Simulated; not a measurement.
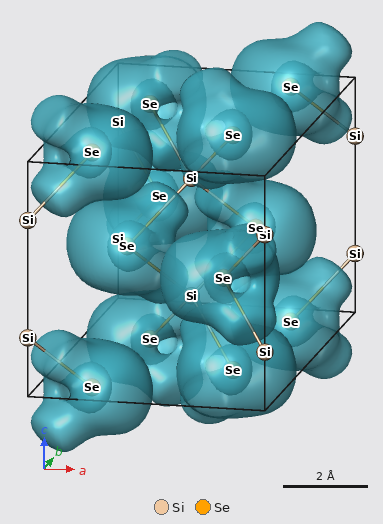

Figure. SiSe$_{2}$. Isosurface of the electron localisation function at 0.65 (cyan), seen at an oblique angle. Only the valence region is drawn (cores and ρ < 0.01 e/Å³ removed). Sticks mark near contacts.

Space group Ibam; a cell that goes back to a database of computed crystals (as listed there, or changed since), not necessarily the ambient phase.

Theory: DFT PBE+D3(BJ), scalar-relativistic, plane waves, PAW.

In a PAW calculation such maps are meaningful between the atoms, not at the nuclei.

Describe the localisation domains.

Answer. The ELF exceeds this value in eight regions on Se in which the atom's valence shell and bonds are merged, counted in one cell of 12 atoms. Any copies at cell faces, edges or corners count once. Profiles from the grid: Si–Se (2.29 Å): the ELF peaks at about 0.90 between the atoms; localised, covalent bonding.

Does the calculation make it a metal, or give it a gap?

Answer. It is gapped, with a Kohn–Sham gap of 1.5 eV on the k-point mesh (the band edges may lie off the mesh, which would make the gap smaller).

Run time: the PBE+D3(BJ) cell relaxation behind this (6 atoms in its input) took 14 s (wall time) on 4 threads of AMD EPYC 9R45 (Zen 5), with a peak memory of 0.79 GiB. The command was `dft run input.yaml --threads 4 --pin off --max-ram 10240MiB --backend cpu --events-out ev --progress --plain --runs-dir out`. The host was shared with other jobs. The program was a development build.
